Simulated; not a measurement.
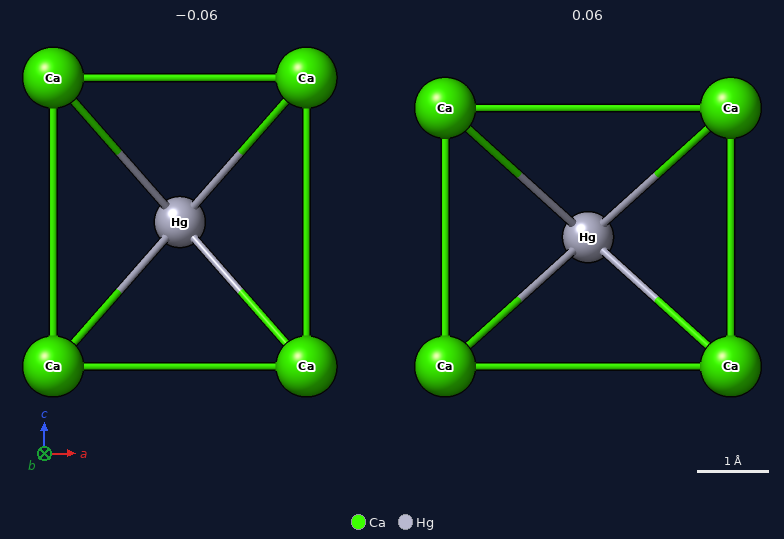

Crystalline CaHg (set up in Pm-3m), under biaxial strain in the a–b plane (c relaxed, atoms fixed by symmetry), with energies (extrapolated to zero smearing) counted from the relaxed crystal, which is the row at zero. The picture shows the first and the last member. The picture is a ball-and-stick view of the cell of the calculation, seen along the b axis.

Computed with an electronic-structure code: DFT PBE, scalar-relativistic, plane waves, PAW. Settings: plane-wave cutoff 420 eV; k-point mesh 12 × 12 × 12; occupations gaussian; smearing width 0.1 eV; no spin polarisation; force threshold 0.008 eV/Å.

```
strain  energy (meV/atom)  a (Å)  c (Å)
 −0.06              30.34  3.572  4.071
 −0.04                  ?      ?      ?
 −0.02               2.43  3.724  3.896
   0.0               0.00  3.800  3.800
  0.02               2.52  3.875  3.723
  0.04              13.41  3.951  3.686
  0.06              32.59  4.027  3.645
```

> One row is withheld. What does the calculation give there?

A parabola through three neighbouring rows (−0.06, −0.02, 0.0) gives, with Lagrange weights, (0.3333)(30.34) + (1.0000)(2.43) + (−0.3333)(0.00) = 12.54 meV/atom. The calculation gives 12.28 meV/atom (a = 3.648 Å, c = 3.985 Å). The estimate is 0.26 meV/atom too high. From the first member to the last: Ca–Ca 3.572 → 4.027 Å, Ca–Ca 4.071 → 3.645 Å, Ca–Hg 3.244 → 3.381 Å.

The whole series:

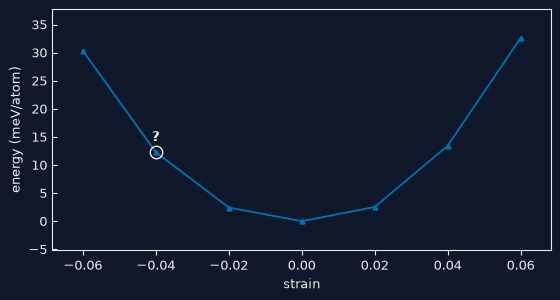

Wall-clock times with 2 atoms in the input, where recorded: PBE single point, 4.4 s; PBE cell relaxation (6 runs), 33 to 42 s each. They ran on one thread (processor not recorded). This isn't a like-for-like benchmark. The program was a development build.
